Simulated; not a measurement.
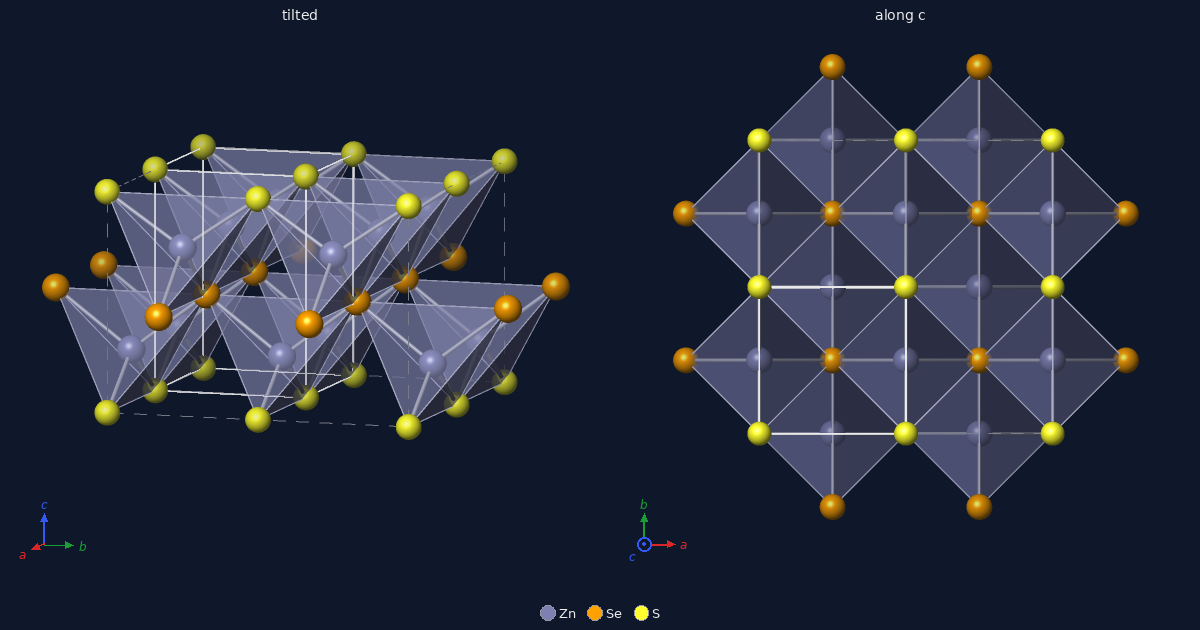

A polyhedral rendering, viewed slightly off an axis and along the c axis. Solid lines give the conventional unit cell, repeated here 2×2×1 times. A few atoms beyond the faces are included.

Zn2SeS, space group P-4m2 (No. 115), a = 3.89 Å, b = 3.89 Å, c = 5.49 Å, α = 90.00°, β = 90.00°, γ = 90.00°.

Results below were computed with DFT, PBEsol, plane waves, PAW; the settings were cutoff 420 eV, a 6×6×4 grid in reciprocal space, no spin polarisation.

> What is the band gap, if any?

A semiconductor at this level, with a gap of 1.55 eV, direct.

> What does the calculation give for ε∞?

ε∞ averages 6.7.

The initial geometry was a structure listed in the Materials Project. Earlier steps of the study may have refined or changed the cell and positions. It was the input of a calculation with the program.

Time and hardware: the PBEsol phonon run behind this took 80 s of wall time on 2 threads of Intel Xeon Platinum 8488C (Sapphire Rapids), with a peak memory of 1.1 GiB. The host was shared with other jobs. The program was a development build.
